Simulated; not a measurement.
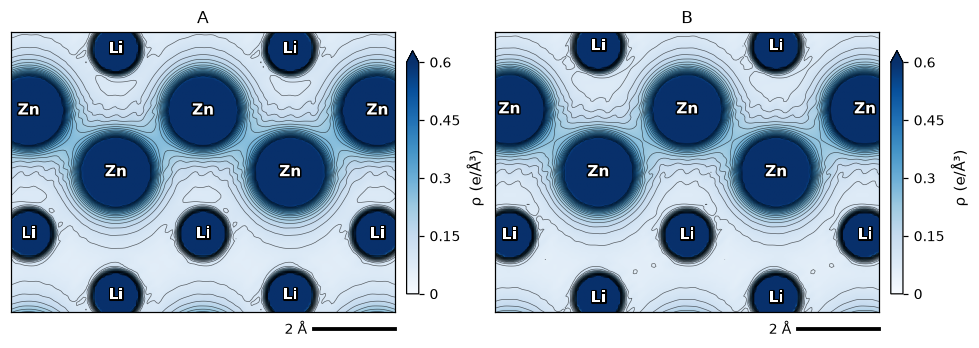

LiZn. The valence charge density (pseudo) of two cells that differ in size, on the (011̄) plane of each (indices in the axes of the calculation cell), at one length scale and on one colour scale; one has 13.9 and the other 14.7 Å³ an atom.

Space group Fd-3m.

Computed with DFT PBEsol, scalar-relativistic, plane waves, PAW.

The density is the valence pseudo-density of a PAW calculation; it isn't the true density close to the nuclei.

The larger cell:

```
Li Zn
1.0
     0.00000    3.08669    3.08669
     3.08669    0.00000    3.08669
     3.08669    3.08669    0.00000
Li Zn
2 2
Cartesian
  0.0000 0.0000 0.0000
  1.5433 1.5433 1.5433
  3.0867 3.0867 3.0867
  4.6300 4.6300 4.6300
```

The smaller cell: a = 4.281 Å, b = 4.281 Å, c = 4.281 Å, α = 60.00°, β = 60.00°, γ = 60.00°.

Which panel shows the smaller cell, and what does the compression change?

Panel A is the smaller cell, by 6 % in volume. From the larger cell to the smaller, Zn–Zn goes from 2.67 to 2.62 Å, and the density at its midpoint from 0.24 to 0.26 e/Å³; Li–Zn goes from 2.67 to 2.62 Å, and the density at its midpoint from 0.15 to 0.16 e/Å³; Li–Li goes from 2.67 to 2.62 Å, and the density at its midpoint from 0.06 to 0.07 e/Å³; the pressure goes from −2.4 to 0.0 GPa.

Run times: of two timed runs behind this (PBEsol single point; inputs of 4 atoms), the shorter needed 5.7 s of wall time and the longer 51 s, on one thread of Arm Neoverse V1. Launch command: `dft run input.yaml --threads 1 --pin off --max-ram 2560MiB --backend cpu --events-out ev --progress --plain --runs-dir out`. The hosts were shared with other jobs. The program was a development build.
